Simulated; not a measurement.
# What a change does: single-point calculation on C

System: C (P1, 12 atoms in the cell).
Method of run A: DFT PBE+D3(BJ), scalar-relativistic, plane waves, PAW, no spin polarisation.

The structure derives from a Materials Project entry. Text and figures count atoms from 1; the logs count them from 0 in places.

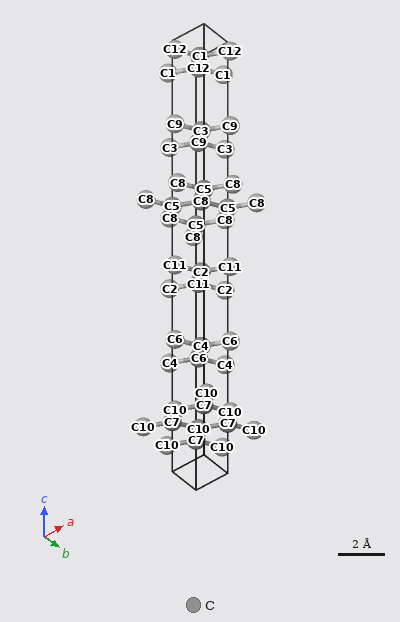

**Figure 1.** The structure (ball-and-stick view of the cell of the calculation, seen at an oblique angle; neighbours outside the cell are drawn fainter; atoms are numbered from 1 in the order of the input). An atom can appear more than once, as a periodic image.

**Input, run A**
```yaml
crystal:
  lattice:
    - [2.4648840281, 0.0, 0.0]
    - [-1.2324420141, 2.1346521857, 0.0]
    - [0.0, 0.0, 20.606094764]
  atoms:
    - { symbol: C, position: [0.6362392716, 0.3029059383, 0.9519899901] }
    - { symbol: C, position: [0.6666666667, 0.3333333333, 0.4520101828] }
    - { symbol: C, position: [0.6666666667, 0.3333333333, 0.7793231472] }
    - { symbol: C, position: [0.6666666667, 0.3333333333, 0.27934334] }
    - { symbol: C, position: [0.0, 0.0, 0.615666665] }
    - { symbol: C, position: [0.3333333333, 0.6666666667, 0.2793231472] }
    - { symbol: C, position: [0.0, 0.0, 0.115666665] }
    - { symbol: C, position: [0.6666666667, 0.3333333333, 0.615666665] }
    - { symbol: C, position: [0.3333333333, 0.6666666667, 0.77934334] }
    - { symbol: C, position: [0.3333333333, 0.6666666667, 0.115666665] }
    - { symbol: C, position: [0.3333333333, 0.6666666667, 0.4519899901] }
    - { symbol: C, position: [0.3333333333, 0.6666666667, 0.9520101828] }
basis:
  ecutwfc: 420
kpoints:
  mp_grid: { grid: [18, 18, 2] }
hamiltonian:
  xc: pbe
  dispersion: d3bj
scf:
  occupations: { method: gaussian, width: 0.15 }
output:
  forces: true
  stress: true
  eigenvalues: true
```

Launched with:
```bash
dft run input.yaml --threads 4 --pin off --max-ram 9216MiB --backend cpu --events-out ev --progress --plain --runs-dir out
```

Hardware: 4 threads of Intel Xeon @ 2.50GHz (Skylake/Cascade Lake), 189 GiB of memory available, shared host.

**Output, shortened to warnings, some set-up lines, iterations and results (run A)**
```
Basis set: ecut = 420 eV, 2067 PW (Γ), exchange–correlation on 36×36×288 points (8 copies of the dense FFT grid, shifted against one another)
Symmetry: 1 space group operations
k-points: 328 of 648 (time reversal used)
Initial density: superposition of atomic densities (neutral atoms: chi_scale 0, normalization atom), corrected by the library's trained network
[...]
SCF iter   1: F=—  HF=-3012.835264 eV  |F-HF|=—  |Δ(HF+E_count)|=         —  Δρ=2.72e-3  dr2=9.26e-3  ethr=1.77e-3  ⟨swp⟩=8.0  Hψ=58852  notcnv=0  defer=184
SCF iter   2: F=—  HF=-3012.836701 eV  |F-HF|=—  |Δ(HF+E_count)|=   1.44e-3  Δρ=1.37e-3  dr2=4.84e-3  ethr=1.93e-5  ⟨swp⟩=2.0  Hψ=22261  notcnv=0  defer=247
SCF iter   3: F=—  HF=-3012.835391 eV  |F-HF|=—  |Δ(HF+E_count)|=   1.31e-3  Δρ=4.88e-4  dr2=9.13e-4  ethr=1.01e-5  ⟨swp⟩=2.3  Hψ=17083  notcnv=0  defer=247
SCF iter   4: F=—  HF=-3012.835169 eV  |F-HF|=—  |Δ(HF+E_count)|=   2.22e-4  Δρ=1.23e-4  dr2=1.61e-5  ethr=1.90e-6  ⟨swp⟩=2.1  Hψ=14230  notcnv=0  defer=247
SCF iter   5: F=—  HF=-3012.835218 eV  |F-HF|=—  |Δ(HF+E_count)|=   4.83e-5  Δρ=4.84e-5  dr2=2.31e-6  ethr=3.36e-8  ⟨swp⟩=2.3  Hψ=18149  notcnv=0  defer=246
SCF iter   6: F=-3012.835217 eV  HF=-3012.835217 eV  |F-HF|=2.58e-8  |Δ(HF+E_count)|=   2.88e-7  Δρ=5.50e-6  dr2=2.46e-8  ethr=2.08e-10  ⟨swp⟩=17.1  Hψ=76240  notcnv=0
SCF 1 converged in 6 iterations: F = -3012.835217 eV  dr2 = 2.46e-8
SCF converged after 6 iterations
Free energy (F): -3012.835217 eV
Harris-Foulkes:  -3012.835217 eV  (|F-HF|=2.58e-8)
Internal energy: -3012.832813 eV  (E = F + TS)
E sigma→0 (E₀):  -3012.834015 eV
Entropy (-TS):   -0.002404 eV (-0.200 meV/atom)
Fermi energy:    6.726167 eV
--- Per-component energies (eV) ---
  E_band       = -115.221798
  E_kinetic    = 1091.633490
  E_local      = -1919.034420  (includes V_loc(G=0)·N_el)
  E_nonlocal   = 327.843167
  E_hartree    = 589.767880
  E_xc         = -576.241679
  E_vxc        = -713.483157  (∫ρ·V_xc dr)
  E_paw        = -1192.192762  (= ΣΔE_a)
  E_vpaw       = -81.719809  (= ΣTr[D̂ρ^β])
  E_aug_tail   = 0.000091  (compensation charges beyond the density's cutoff)
  E_ewald      = -1332.782854
  E_disp       = -1.825727  (pairwise vdW)
  E_smearing   = -0.002404  (= −TS)
  E_closure    = -0.000000  (closes the sum)
  Σ components = -3012.835217   (vs F -3012.835217, Δ=0.00e0)
--- Forces (eV/Å), atoms counted from 1 ---
  atom   1  C      1.71003634     3.68609990     0.00043949
  atom   2  C      0.00000040    -0.00001057    -0.00052226
  atom   3  C      0.01009832     0.02230986    -0.00135838
  atom   4  C     -0.00010284    -0.00023064     0.00026793
  atom   5  C     -0.00010799    -0.00033835    -0.00012651
  atom   6  C      0.00010602     0.00024657    -0.00128917
  atom   7  C      0.00046322     0.00374044    -0.00034013
  atom   8  C      0.00010196     0.00026464     0.00117937
  atom   9  C     -0.00937402    -0.02095297    -0.00046188
  atom  10  C     -0.00072874    -0.00551060     0.00255861
  atom  11  C      0.00000194     0.00000364     0.00057596
  atom  12  C     -1.71050226    -3.68563083    -0.00090912
  max |Σ_I F_I| component: 1.39e-5 eV/Å
--- Stress (GPa, compression-positive) ---
       -0.583414      -0.590114      -0.006022
       -0.590113       1.835709      -0.017156
       -0.006022      -0.017156      -0.005678
  P = ⅓ Tr σ = 0.4155 GPa (4.155 kbar)
```

Run B used a changed input.

**The two runs side by side**

```tsv
quantity	run A	run B
outcome	converged	converged
free energy per atom (eV)	−251.0696	−251.0766
gap on the mesh (eV)	0.00	0.00
pressure (GPa)	0.42	0.18
largest force (eV/Å)	4.063	2.698
SCF iterations	6	6
irreducible k-points	328	328
plane waves at Γ	2067	2067
wall time (shared host)	55 s	65 s
```

What was changed in the input?

The change (lines with − go, lines with + come):
```diff
-    - { symbol: C, position: [0.6362392716, 0.3029059383, 0.9519899901] }
+    - { symbol: C, position: [0.6869515967, 0.3536182633, 0.9519899901] }
```

With the same functional and potentials, run B lies 7.0 meV per atom lower. The pressure goes from 0.42 to 0.18 GPa. The largest force goes from 4.063 to 2.698 eV/Å. The number of SCF iterations is the same.

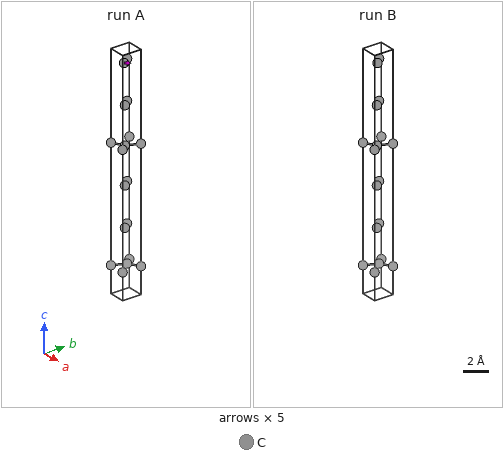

**Figure 2.** The two input geometries at one scale (ball-and-stick view of the cell of the calculation, seen slightly off an axis). The pink arrows on the first give the shifts of the atoms relative to the cell, magnified 5 times. A C atom moves most: 0.13 Å. The lattice vectors keep their values. Among the contacts that change: C–C 1.489 → 1.380 Å, C–C 1.359 → 1.467 Å.

**Output, shortened to warnings, some set-up lines, iterations and results (run B)**
```
Basis set: ecut = 420 eV, 2067 PW (Γ), exchange–correlation on 36×36×288 points (8 copies of the dense FFT grid, shifted against one another)
Symmetry: 1 space group operations
k-points: 328 of 648 (time reversal used)
Initial density: superposition of atomic densities (neutral atoms: chi_scale 0, normalization atom), corrected by the library's trained network
[...]
SCF iter   1: F=—  HF=-3012.919686 eV  |F-HF|=—  |Δ(HF+E_count)|=         —  Δρ=2.73e-3  dr2=9.34e-3  ethr=1.77e-3  ⟨swp⟩=8.0  Hψ=58886  notcnv=0  defer=177
SCF iter   2: F=—  HF=-3012.920984 eV  |F-HF|=—  |Δ(HF+E_count)|=   1.30e-3  Δρ=1.38e-3  dr2=4.91e-3  ethr=1.95e-5  ⟨swp⟩=2.0  Hψ=22278  notcnv=0  defer=232
SCF iter   3: F=—  HF=-3012.919648 eV  |F-HF|=—  |Δ(HF+E_count)|=   1.34e-3  Δρ=4.90e-4  dr2=9.32e-4  ethr=1.02e-5  ⟨swp⟩=2.3  Hψ=17090  notcnv=0  defer=232
SCF iter   4: F=—  HF=-3012.919421 eV  |F-HF|=—  |Δ(HF+E_count)|=   2.27e-4  Δρ=1.24e-4  dr2=1.64e-5  ethr=1.94e-6  ⟨swp⟩=2.1  Hψ=14072  notcnv=0  defer=232
SCF iter   5: F=—  HF=-3012.919470 eV  |F-HF|=—  |Δ(HF+E_count)|=   4.88e-5  Δρ=4.86e-5  dr2=2.26e-6  ethr=3.42e-8  ⟨swp⟩=2.3  Hψ=18110  notcnv=0  defer=232
SCF iter   6: F=-3012.919470 eV  HF=-3012.919470 eV  |F-HF|=2.58e-8  |Δ(HF+E_count)|=   2.75e-7  Δρ=5.52e-6  dr2=2.45e-8  ethr=2.08e-10  ⟨swp⟩=17.4  Hψ=76771  notcnv=0
SCF 1 converged in 6 iterations: F = -3012.919470 eV  dr2 = 2.45e-8
SCF converged after 6 iterations
Free energy (F): -3012.919470 eV
Harris-Foulkes:  -3012.919470 eV  (|F-HF|=2.58e-8)
Internal energy: -3012.917129 eV  (E = F + TS)
E sigma→0 (E₀):  -3012.918300 eV
Entropy (-TS):   -0.002340 eV (-0.195 meV/atom)
Fermi energy:    6.727130 eV
--- Per-component energies (eV) ---
  E_band       = -115.176003
  E_kinetic    = 1091.470300
  E_local      = -1918.475381  (includes V_loc(G=0)·N_el)
  E_nonlocal   = 327.750235
  E_hartree    = 589.608957
  E_xc         = -576.214171
  E_vxc        = -713.449723  (∫ρ·V_xc dr)
  E_paw        = -1192.169832  (= ΣΔE_a)
  E_vpaw       = -81.692547  (= ΣTr[D̂ρ^β])
  E_aug_tail   = 0.000090  (compensation charges beyond the density's cutoff)
  E_ewald      = -1333.061676
  E_disp       = -1.825652  (pairwise vdW)
  E_smearing   = -0.002340  (= −TS)
  E_closure    = -0.000000  (closes the sum)
  Σ components = -3012.919470   (vs F -3012.919470, Δ=0.00e0)
--- Forces (eV/Å), atoms counted from 1 ---
  atom   1  C     -1.48594114    -2.25150870     0.00056074
  atom   2  C      0.00000627     0.00000592    -0.00026209
  atom   3  C     -0.01134994    -0.01738384    -0.00109184
  atom   4  C      0.00009997     0.00014891     0.00012023
  atom   5  C      0.00014607     0.00017880    -0.00008364
  atom   6  C     -0.00010930    -0.00015635    -0.00086812
  atom   7  C     -0.00198876    -0.00169129    -0.00022667
  atom   8  C     -0.00010730    -0.00014519     0.00072916
  atom   9  C      0.01080583     0.01649594    -0.00048984
  atom  10  C      0.00270973     0.00235493     0.00150025
  atom  11  C     -0.00000042    -0.00000343     0.00040276
  atom  12  C      1.48573243     2.25171038    -0.00027830
  max |Σ_I F_I| component: 1.26e-5 eV/Å
--- Stress (GPa, compression-positive) ---
        1.017034       0.477078       0.006806
        0.477078      -0.460932       0.008808
        0.006807       0.008808      -0.007529
  P = ⅓ Tr σ = 0.1829 GPa (1.829 kbar)
```
